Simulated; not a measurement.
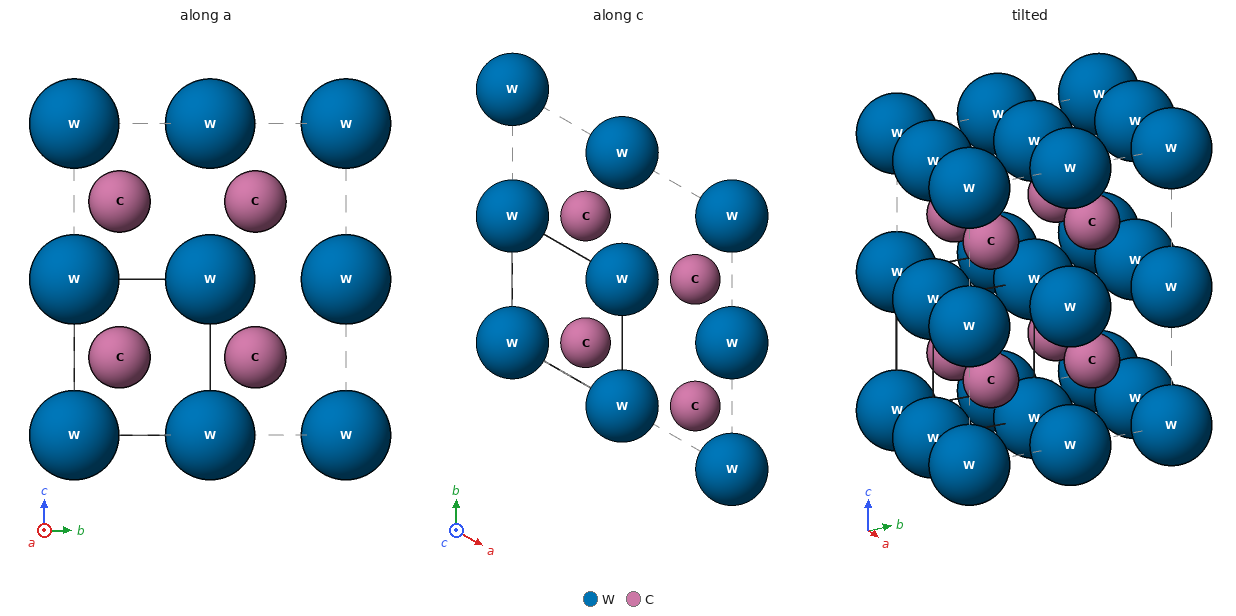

A spheres-only rendering, viewed along the a axis, along the c axis and slightly off an axis. Shown are 2×2×2 repeats of the conventional unit cell, one of them outlined in solid lines.

Describe this structure.

- It has the composition WC.
- Space group P-6m2 (No. 187), lattice primitive hexagonal.
- It belongs to the family called tungsten carbide (WC) type.
- It has 2 atoms to the cell (1 W, 1 C).
- Every W atom has eight W and six C as neighbours. C bonds to six W in a trigonal prismatic arrangement.

The cell started as a structure listed in the Materials Project. It was relaxed with DFT PBEsol, scalar-relativistic, plane waves, PAW under a constraint or pressure on the cell, so some stress remains.

At this level of theory the cell isn't at rest (stretched, at -4 GPa), so its distances can differ from those at equilibrium, the more so the softer the solid.

Cost: the PBEsol cell relaxation behind this (2 atoms in its input) took 3.5 min of wall time on one thread of Arm Neoverse V1, with a peak memory of 0.84 GiB. The host was shared, and the program was a development build.
